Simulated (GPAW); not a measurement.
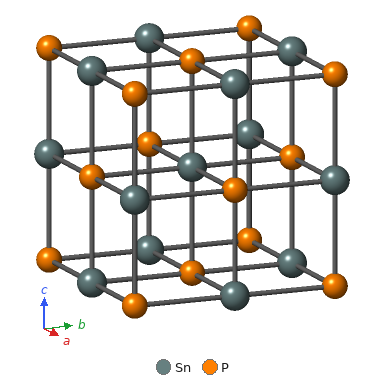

System: SnP, space group Fm-3m (No. 225). The picture shows the conventional cell.

Input of the run:
```
from ase.calculators.mixing import SumCalculator
from ase.eos import EquationOfState
from ase.io import Trajectory, read
from ase.units import GPa
from dftd4.ase import DFTD4
from gpaw import GPAW, PW

atoms = read('POSCAR')

traj = Trajectory('eos.traj', 'w')
volumes, energies = [], []
for x in [0.94, 0.96, 0.98, 1.0, 1.02, 1.04, 1.06]:
    a = atoms.copy()
    a.set_cell(atoms.cell * x**(1 / 3), scale_atoms=True)
    calc = GPAW(mode=PW(600),
                xc='RPBE',
                kpts={'size': (8, 8, 8), 'gamma': True},
                occupations={'name': 'fermi-dirac', 'width': 0.05},
                nbands=18,
                convergence={'density': 1e-05, 'energy': 1e-05},
                maxiter=150,
                txt=f'eos-{x:.2f}.txt')
    a.calc = SumCalculator([calc, DFTD4(method='rpbe')])
    energies.append(a.get_potential_energy())
    volumes.append(a.get_volume())
    p = -a.get_stress()[:3].mean() / GPa
    calc.write(f'eos-{x:.2f}.gpw')
    traj.write(a)
    print(f'{x:.2f} {volumes[-1]:10.4f} A^3 {energies[-1]:14.6f} eV {p:9.3f} GPa', flush=True)

v0, e0, B = EquationOfState(volumes, energies, eos='birchmurnaghan').fit()
print(f'V0 = {v0:.4f} A^3, E0 = {e0:.6f} eV, B0 = {B / GPa:.2f} GPa')
```

Run as:
```bash
OMP_NUM_THREADS=1 python run.py
```

Calculation (GPAW 26.7.0): PAW DFT in plane waves, on a grid or in atomic orbitals, no spin polarisation; energies at scaled volumes of the given cell, shape and fractions fixed, counted from the fit's minimum, third-order Birch-Murnaghan fit. Level: RPBE with D4.

| setting | value |
| --- | --- |
| k mesh | 8×8×8 |
| occupations | Fermi–Dirac |
| smearing width | 0.05 eV |
| potentials | GPAW PAW data sets (gpaw data 1.2.1) |
| wave cutoff | 600 eV |
| program settings | basis pw |

Predict the energy and pressure against volume. The volume takes the values 20.18, 20.61, 21.04, 21.47, 21.90, 22.33, 22.76 Å³/atom.

A third-order Birch–Murnaghan fit gives V0 = 20.58 Å³/atom, B0 = 87.3 GPa and B′ = 5.7. The energy is 2.23 meV/atom at volume 20.18 Å³/atom and 50.00 meV/atom at 22.76 Å³/atom; the lowest computed point is at volume 20.61 Å³/atom (0.02 meV/atom). The pressure falls from 1.77 GPa at volume 20.18 Å³/atom to −6.64 GPa at 22.76 Å³/atom, and changes sign near 20.58 Å³/atom.

```tsv
volume (Å³/atom)	energy (meV/atom)	pressure (GPa)
20.18	2.23	1.77
20.61	0.02	-0.14
21.04	2.62	-1.83
21.47	9.47	-3.29
21.90	19.97	-4.55
22.33	33.59	-5.65
22.76	50.00	-6.64
```

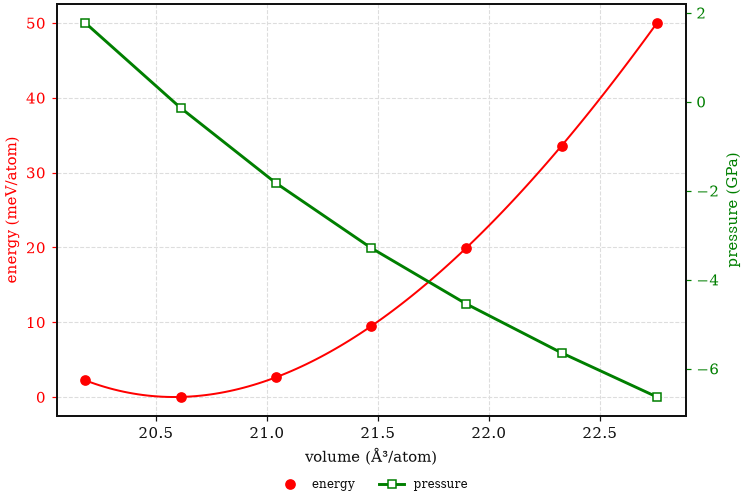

The RPBE+D4 equation of state behind this (2 atoms in its input) took 77 s of wall time on one thread of Intel Xeon Platinum 8488C (Sapphire Rapids). The host was shared, so the time is rough.
